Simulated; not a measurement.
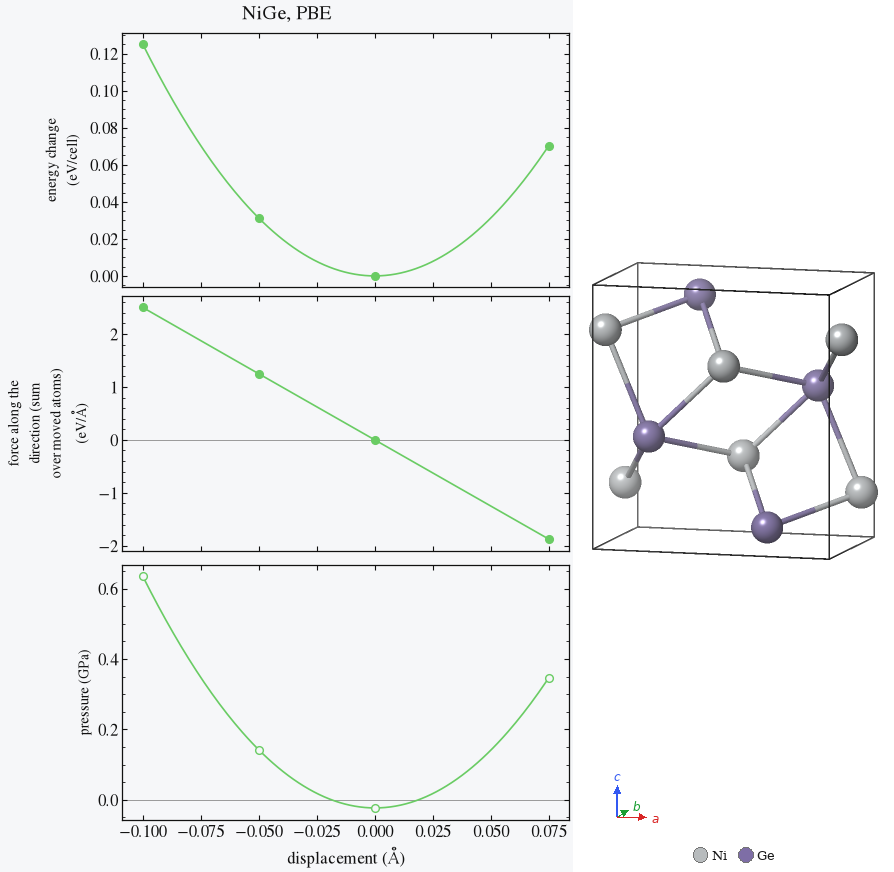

The plot gives the computed energy change, force along the direction (sum over moved atoms) and pressure against displacement for NiGe, space group Pnma (No. 62). The cell is drawn beside the plot.

Structure:
```xyz
8
Lattice="5.3967 0.0000 0.0000 0.0000 3.4809 0.0000 0.0000 0.0000 5.8461" Properties=species:S:1:pos:R:3 pbc="T T T"
Ni    5.3658    2.6107    1.1118
Ni    0.0309    0.8702    4.7343
Ni    2.7292    0.8702    4.0349
Ni    2.6675    2.6107    1.8112
Ge    4.3731    2.6107    3.4342
Ge    1.0236    0.8702    2.4119
Ge    3.7219    0.8702    0.5111
Ge    1.6747    2.6107    5.3349
```

Calculation: all atoms of one element of a crystal moved along a line, all else fixed, by plane-wave density functional theory with PAW datasets, free energies less that of the undisturbed cell, pressure positive in compression; scalar-relativistic. Level: PBE, no spin polarisation.

- wave cutoff: 420 eV
- k mesh: 8×12×8
- occupations: Gaussian
- smearing width: 0.15 eV
- k shift: (0, 0, 0) (mesh steps)
- start: relaxed
- moved element: Ni
- direction: (1, 0, 0) (Cartesian unit vector)

> Does the undistorted structure sit at the bottom of the curve?

Yes: the energy rises on both sides of the starting structure, which is therefore a minimum along this path.

> What does the force along the direction (sum over moved atoms) do across the range?

It falls from 2.50 eV/Å at displacement −0.100 Å to −1.87 eV/Å at 0.075 Å, and changes sign near 0.000 Å.

> How does the pressure vary with displacement?

It goes from 0.635 GPa at displacement −0.100 Å to 0.347 GPa at 0.075 Å, not monotonically, with a low of −0.023 GPa at 0.000 Å.

Note: no spin polarisation, a magnetic state may lie lower.

Cost: 4 of the runs behind this (PBE single point; inputs of 8 atoms) took 1.8 to 3.2 min of wall time each, on 2 threads of AMD EPYC (Zen 3). Launch command: `dft run input.yaml --threads 2 --pin off --max-ram 5120MiB --backend cpu --events-out ev --progress --plain --runs-dir out`. The hosts were shared, so the times are rough. The program was a development build.
